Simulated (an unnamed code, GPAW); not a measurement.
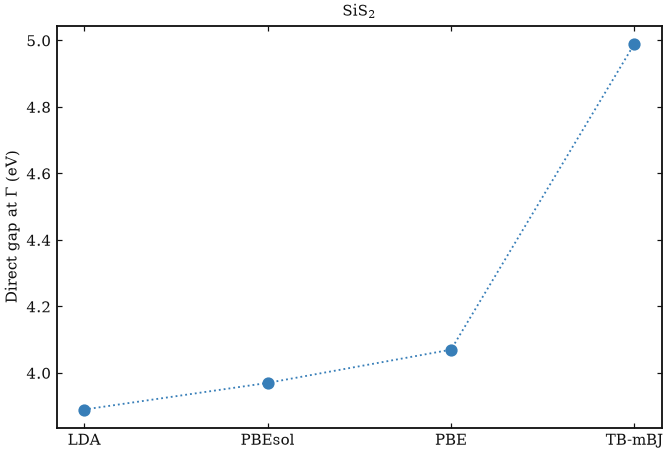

Direct gap at Γ, by several methods on one cell of SiS$_{2}$, space group Ibam (No. 72), 6 atoms in the primitive cell; a = 6.18 Å, b = 6.18 Å, c = 6.18 Å, α = 126.51°, β = 78.94°, γ = 126.64°. All runs are without spin-orbit coupling and carry no moments. The smallest gap is indirect or lies off these points.

How do the methods rank at Γ?

From low to high: LDA 3.89, PBEsol 3.97, PBE 4.07, TB-mBJ 4.99 eV.

```
method      program  Γ (eV)
   LDA  unnamed LAPW    3.89
PBEsol  unnamed LAPW    3.97
   PBE  unnamed LAPW    4.07
TB-mBJ         GPAW    4.99
```

Settings. LDA: all-electron LAPW, 7×7×7 k mesh, Fermi-Dirac smearing of 0.05 eV (unnamed code). PBEsol: all-electron LAPW, 7×7×7 k mesh, Fermi-Dirac smearing of 0.05 eV (unnamed code). PBE: all-electron LAPW, 7×7×7 k mesh, Fermi-Dirac smearing of 0.05 eV (unnamed code). TB-mBJ: GPAW PAW data sets for LDA (gpaw-data 1.2.1), 6×6×6 k mesh, 600 eV cutoff, Fermi-Dirac smearing of 0.05 eV (GPAW).

The runs come from different programs and meshes, which adds differences of its own. LDA, GGA and most meta-GGA functionals understate gaps. TB-mBJ: the PAW data sets were made with another functional. TB-mBJ: this is a model potential built to give gaps, with no total energy. Over all k points computed the smallest gap is 2.58 eV in LDA, 2.69 eV in PBEsol, 2.78 eV in PBE and 3.82 eV in TB-mBJ.

Wall-clock times with 6 atoms in the input: PBE band structure in the unnamed code, 77 s on 4 threads; LDA band structure in the unnamed code, 91 s on 4 threads; PBEsol band structure in the unnamed code, 96 s on 4 threads. They ran on Intel Xeon Platinum 8488C (Sapphire Rapids) or Intel Xeon at 2.5 GHz (Skylake/Cascade Lake). Each time covers all that its run computed. The hosts were shared with other jobs. The unnamed code was a development build.
